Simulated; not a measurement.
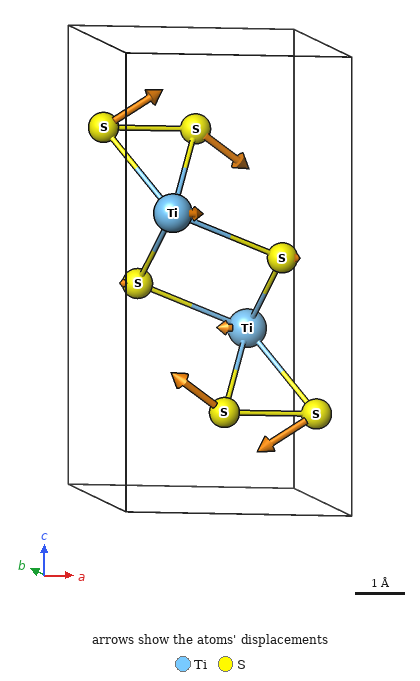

The lowest optical mode of a crystal of TiS3, space group P2₁/m (No. 11), at the zone centre. The orange arrows give the relative displacements of the atoms. A ball-and-stick model of the cell of the calculation, seen slightly off an axis.

These are results of DFT PBE, scalar-relativistic, plane waves, PAW, not measurements. Settings: plane-wave cutoff 420 eV; k-point mesh 8 × 10 × 4; occupations gaussian; smearing width 0.01 eV; no spin polarisation.

Frequencies are those without the non-analytic (LO–TO) term.

### Is the structure stable against all modes at this point?

Yes: this softest mode has a real frequency, and so have all others here. That speaks for this wave vector alone: the rest of the zone isn't judged here. This is the A_g mode at 71 cm⁻¹, the lowest optical level, Raman-active by symmetry. Atoms of one kind move against one another, with no net shift of any sublattice; it mainly bends the S–Ti, S–S bonds; the kinetic energy is shared as S 94 %, Ti 6 %.

Limits of the set-up: without a dispersion correction the spacing of layers or molecules that only dispersion holds together is unreliable.

The PBE phonon run behind this needed 20 min of wall time on one thread of Intel Xeon Platinum 8488C (Sapphire Rapids), with a peak memory of 1.8 GiB. Command: `dft run input.yaml --threads 1 --pin off --max-ram 2560MiB --backend cpu --events-out ev --progress --plain --runs-dir out`. The host was shared, and the program was a development build.
